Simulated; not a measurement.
# Single-point calculation, with input and output: AlGaP₂

- system: AlGaP₂ (P-4m2, 4 atoms in the cell)
- method: DFT, PBE, plane waves, PAW, PAW set soft_1

The structure derives from a Materials Project entry.

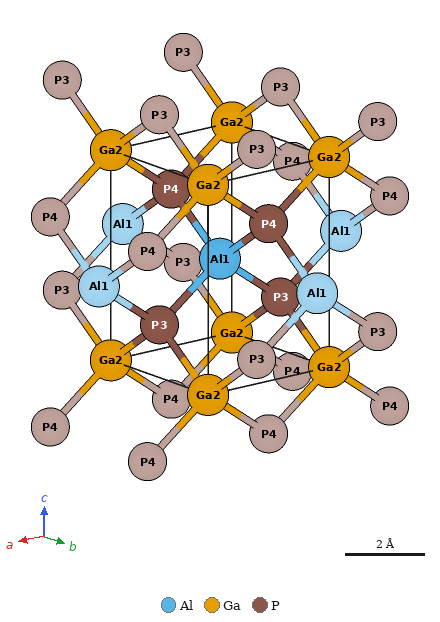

Figure 1. The structure as given in the input (ball-and-stick view of the cell of the calculation, seen at an oblique angle; neighbours outside the cell are drawn fainter; atoms are numbered from 1 in the order of the input). Near neighbours in the crystal (not all of them lie inside the picture): Al has 4 P at 2.42 Å; Ga has 4 P at 2.43 Å; P has 2 Al at 2.42 Å and 2 Ga at 2.43 Å.

Input file:
```yaml
crystal:
  lattice:
    - [3.9612345388, 0.0, 0.0]
    - [0.0, 3.9612345388, 0.0]
    - [0.0, 0.0, 5.5939178666]
  atoms:
    - { symbol: al, position: [0.5, 0.5, 0.5] }
    - { symbol: Ga, position: [0.0, 0.0, 0.0] }
    - { symbol: P, position: [0.0, 0.5, 0.2512023732] }
    - { symbol: P, position: [0.5, 0.0, 0.7487976268] }
basis:
  ecutwfc: 420
kpoints:
  mp_grid: { grid: [8, 8, 6] }
hamiltonian:
  xc: pbe
  pseudopotentials: { kind: paw, paw: { folder: soft_1 } }
scf:
  occupations: { method: gaussian, width: 0.05 }
  max_iter: 100
output:
  forces: true
  eigenvalues: true
  stress: true
```

Launch command:
```bash
dft run input.yaml --threads 1 --pin off --max-ram 2048MiB --backend cpu --events-out ev --progress --plain --runs-dir out
```

Output:
```
Error: YAML parse error: error: line 7 column 17: `al` is not an element symbol (H … Og, case-exact)
 --> <input>:7:17
  |
5 |     - [0.0, 0.0, 5.5939178666]
6 |   atoms:
7 |     - { symbol: al, position: [0.5, 0.5, 0.5] }
  |                 ^ `al` is not an element symbol (H … Og, case-exact)
8 |     - { symbol: Ga, position: [0.0, 0.0, 0.0] }
9 |     - { symbol: P, position: [0.0, 0.5, 0.2512023732] }
  |
```

Outcome:

- outcome: refused by the program
- space group (tolerance 0.01 Å): P-4m2 (115)
- hardware: 1 thread of Arm Neoverse N1, 98 GiB of memory available, shared host

What went wrong:

The input was spoiled on purpose: an unknown element (`crystal.atoms[0].symbol`). The program refused the input: “YAML parse error: error: line 7 column 17: `al` is not an element symbol (H … Og, case-exact) --> <input>:7:17 | 5 | - [0.0, 0.0, 5.5939178666] 6 | atoms: 7 | - { symbol: al, position: [0.5, 0.5, 0.5] } | ^ `al` is not an element symbol (H … Og, case-exact) 8 | - { symbol: Ga, position: [0.0, 0.0, 0.0] } 9 | - { …”

Time and hardware: the run behind this (4 atoms in its input) lasted 0.04 s of wall time on one thread of Arm Neoverse N1. The machine was shared with other jobs. The program was a development build.
